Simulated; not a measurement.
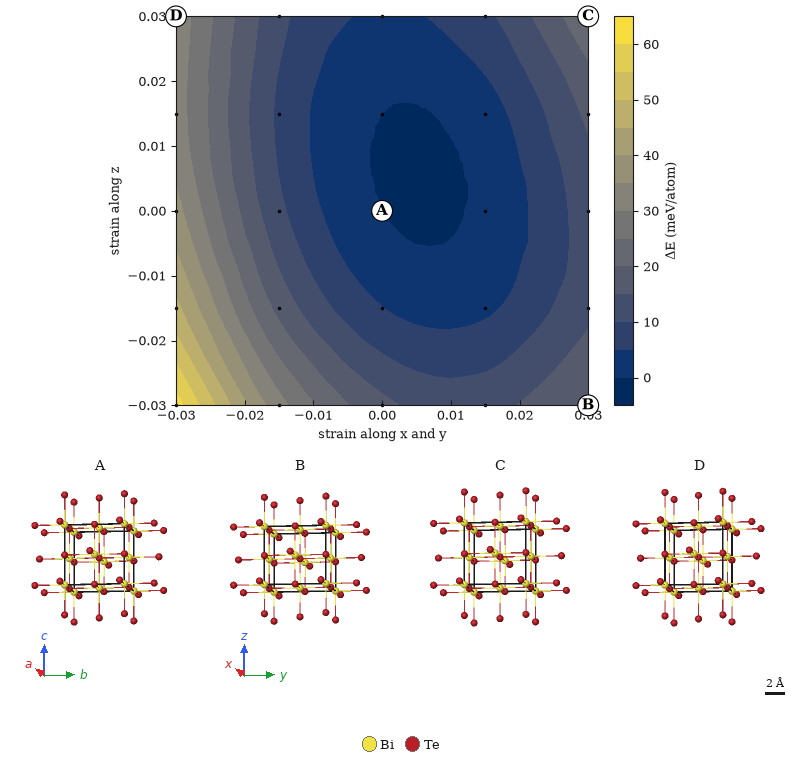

Energy scan for a crystal of BiTe (Fm-3m), in which the cell is strained equally along x and y and separately along z, with the atoms kept at their fractional coordinates. x, y and z are the Cartesian axes of the input. The map is interpolated between the computed points (dots). The lettered frames are marked on it. Style: ball-and-stick. Shown: the conventional cell (4 times the calculation's cell), along the a axis, with a slight tilt. Lengths and directions refer to the drawn axes.

The calculation used DFT PBE, scalar-relativistic, plane waves, PAW. Settings: plane-wave cutoff 420 eV; k-point mesh 14 × 14 × 14; occupations gaussian; smearing width 0.15 eV; no spin polarisation. Energies (free energies at the smearing named) are counted from the cell as listed in its source, which wasn't relaxed.

**What does the map show?**

In pairs of (strain along x and y; strain along z): the lowest computed points lie at (0.000, 0.000), (0.000, 0.015) (0.0 meV/atom), the highest at (−0.030, −0.030) (62.2 meV/atom). The valley is tilted: raising the in-plane strain is made harder by raising the strain along z. Over the ranges scanned the energy rises more along the first axis, the in-plane strain. The pressure runs from −2.9 GPa at (0.030, 0.030) to 6.4 GPa at (−0.030, −0.030). The frames lie at A (0.000, 0.000): 0.0 meV/atom, B (0.030, −0.030): 20.8 meV/atom, C (0.030, 0.030): 23.8 meV/atom, D (−0.030, 0.030): 33.2 meV/atom.

The computed points:

Rows: strain along x and y; columns: strain along z; values in meV/atom.

```csv
,−0.030,−0.015,0.000,0.015,0.030
−0.030,62.2,46.3,36.7,32.5,33.2
−0.015,31.9,18.5,11.2,9.1,11.5
0.000,16.4,5.1,0.0,0.0,4.2
0.015,13.3,4.2,1.0,2.8,9.0
0.030,20.8,13.7,12.4,16.0,23.8
```

Time and hardware: 25 of the runs behind this (PBE single point; inputs of 2 atoms) needed 2 to 6.3 s of wall time each (median 4.6 s), on one thread of AMD EPYC 9R45 (Zen 5). Launch command: `dft run input.yaml --threads 1 --pin off --max-ram 2560MiB --backend cpu --events-out ev --progress --plain --runs-dir out`. The hosts were shared, and the program was a development build.
